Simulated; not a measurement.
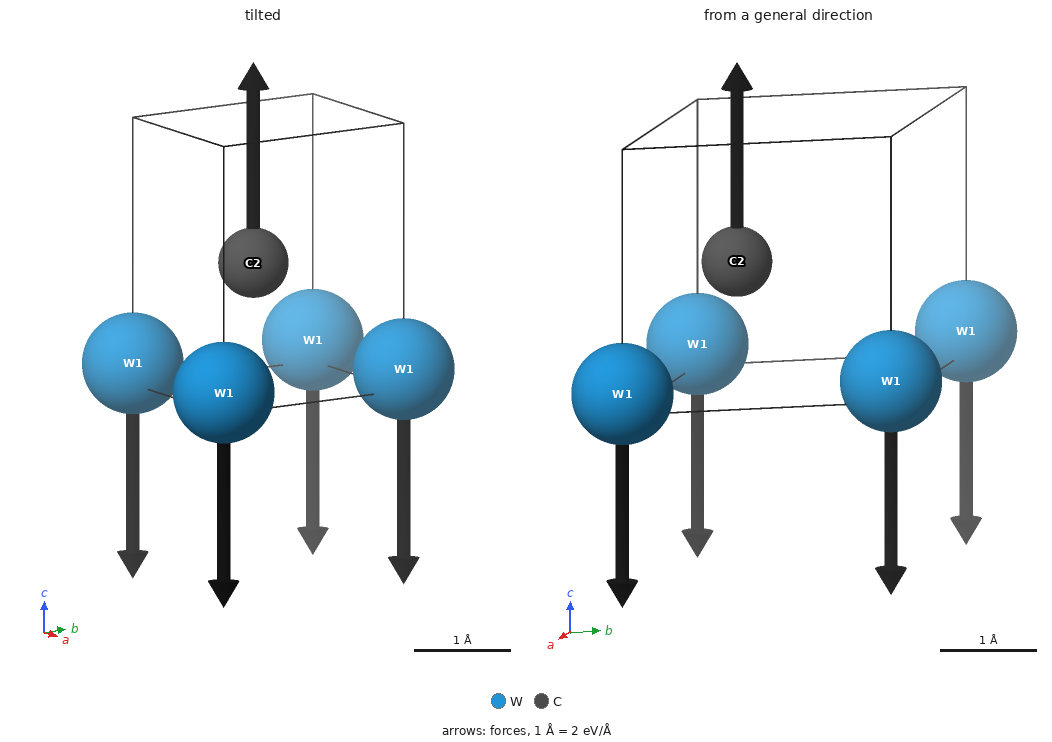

Spheres-only drawing of the structure, looking slightly off an axis and from a general direction. The outline marks the simulation cell. The arrows are the computed forces on the atoms.

System: WC. Method used: DFT r2SCAN, scalar-relativistic, plane waves, PAW. It ran with E_cut = 500 eV, an 18×18×16 sampling of the Brillouin zone, Gaussian smearing of 0.15 eV, no spin polarisation.

Q: Is the structure at rest?

A: No. The atoms still feel forces of up to about 3.6 eV/Å, far above a usual threshold of 0.01 to 0.03 eV/Å.

Q: Find the atom with the largest force.

A: W1 and C2, about 3.6 eV/Å.

Source of the structure: a measured structure from the Crystallography Open Database. The cell was then strained or its atoms displaced on purpose. It was run through an electronic-structure code as a DFT input.

Run time: the r2SCAN single point behind this (2 atoms in its input) needed 16 s of wall time on one thread of Intel Xeon 6975P-C (Granite Rapids), with a peak memory of 0.6 GiB. The host was shared, and the program was a development build.
